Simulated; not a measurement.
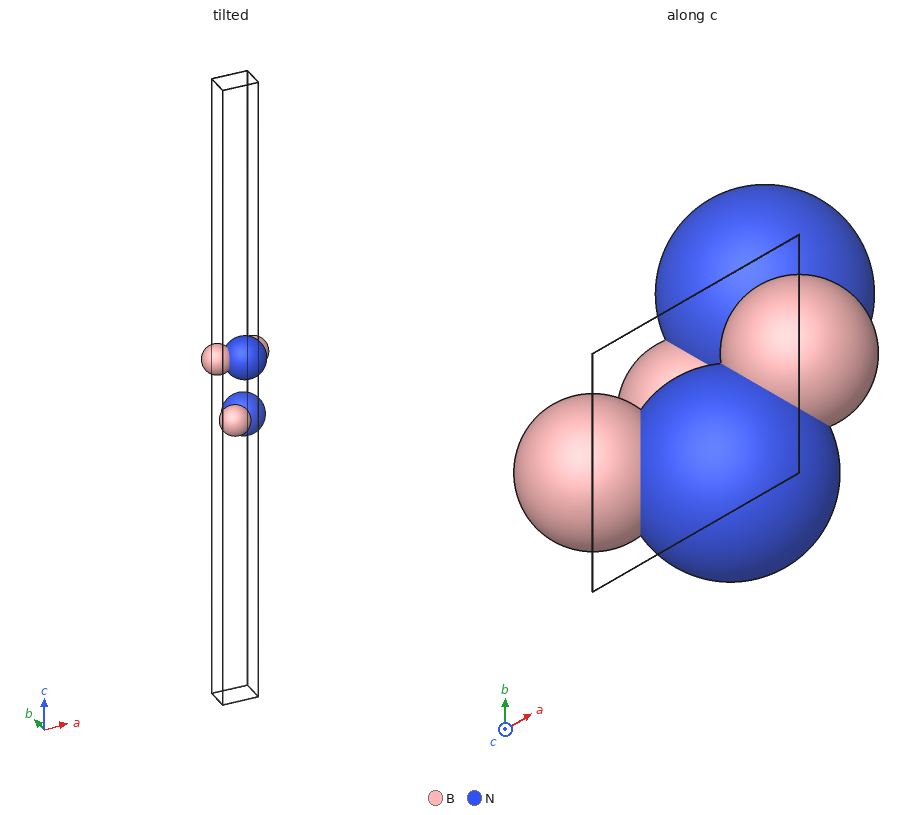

The structure above is drawn in space-filling style and viewed slightly off an axis and along the c axis. The parallelepiped is the simulation cell.

What structure is drawn here?

- Chemical formula BN.
- Atoms per cell: 4 (2 B, 2 N).
- The B atoms are each bonded to three N in a trigonal planar arrangement. The N atoms are each bonded to three B in a trigonal planar arrangement.

It derives from a structure based on an entry of the Materials Project, from which a slab or single sheet was cut. The atoms were relaxed in a fixed cell with DFT PBE+D3(BJ), scalar-relativistic, plane waves, PAW.

Run time: the PBE+D3(BJ) relaxation behind this (4 atoms in its input) took 99 s on one thread (processor not recorded). The program was a development build.
